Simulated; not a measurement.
## Electronic structure of ZnInGaO4 in real space

```yaml
crystal:
  lattice:
    - [-3.35359, 0.03169, -0.01775]
    - [1.64935, 2.92195, -0.00251]
    - [1.63991, -0.96103, -8.65948]
  atoms:
    - { symbol: Zn, position: [0.58309, 0.77673, 0.33764] }
    - { symbol: In, position: [0.02528, 0.04259, 0.00116] }
    - { symbol: Ga, position: [0.45587, 0.22350, 0.64066] }
    - { symbol: O, position: [0.42263, 0.69454, 0.12305] }
    - { symbol: O, position: [0.55356, 0.28614, 0.86233] }
    - { symbol: O, position: [0.71959, 0.85117, 0.63321] }
    - { symbol: O, position: [0.23998, 0.12533, 0.40194] }
```

Space group P1; a structure from a database of computed crystals, not necessarily the ambient phase; changed on purpose from its base cell (all atoms moved at random (sigma 0.06 A a component), cell strained at random (sigma 0.01)); not relaxed (largest force 1.8 eV/Å); computed pressure about −10 GPa in this cell.

These are results of an electronic-structure code, DFT LDA, scalar-relativistic, plane waves, PAW, not measurements.

Core electrons are frozen (PAW), and the valence fields are smoothed inside the atomic spheres.

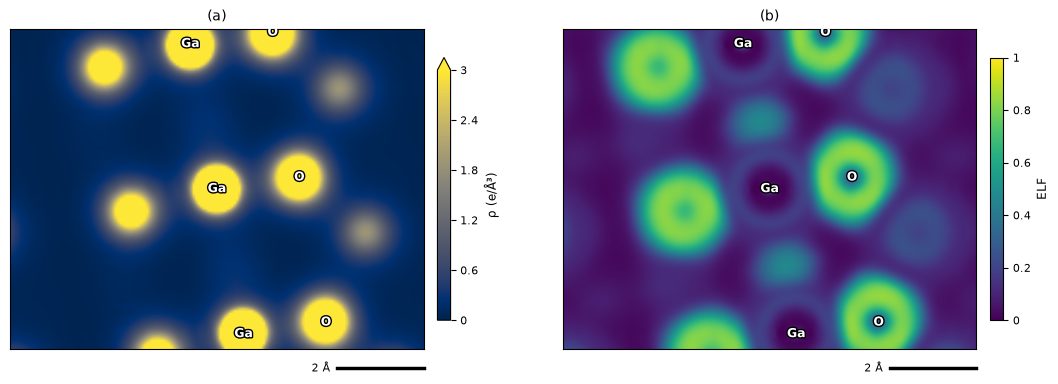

Figure 1. (a) valence charge density (pseudo); (b) ELF on the (11̄0) plane of the conventional cell.

Question: Read the bonding off the picture.

Answer:
- The section cuts through Ga and O sites.
- Atoms just off the plane (In, 0.7 Å away and O, 0.3 Å away) can leave unmarked features too.
- Ga–O (1.93 Å): ρ at the midpoint is about 0.71 e/Å³; the ELF peaks at about 0.85 in the valence shell of O, 0.6 Å from its nucleus, and is about 0.35 at the midpoint.
- Between the atoms the lowest density in this plane is 0.03 e/Å³.

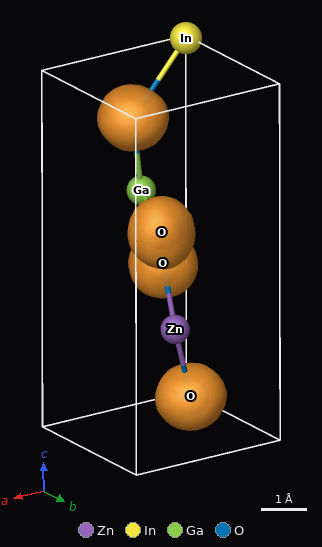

Figure 2. Isosurface of the ELF at 0.75 (orange), seen at an oblique angle. Only the valence region is drawn (cores and ρ < 0.01 e/Å³ removed). Sticks mark near contacts.

Question: Identify the bonds, lone pairs and shells in this picture.

Answer: At this value the surface marks out four regions wrapped around O (the valence shell of each), counted in one cell of 7 atoms. Regions shared between cells count once.


Ga–O (1.85 Å): the ELF peaks at about 0.80 in the valence shell of O, 0.6 Å from its nucleus, and is about 0.40 at the midpoint. Zn–O (1.86 Å): the ELF peaks at about 0.85 in the valence shell of O, 0.6 Å from its nucleus, and is about 0.30 at the midpoint: no localised pair shows between them.

Question: Metal or insulator at this level of theory?

Answer: It is gapped, with a Kohn–Sham gap of 0.41 eV on the k-point mesh, an upper bound to the gap of this method.

The LDA single point behind this (7 atoms in its input) took 6.2 min on 2 threads of Intel Xeon at 2.5 GHz (Skylake/Cascade Lake), with a peak memory of 2 GiB. Command: `dft run input.yaml --threads 2 --pin off --max-ram 5120MiB --backend cpu --events-out ev --progress --plain --runs-dir out`. The host was shared with other jobs. The program was a development build.
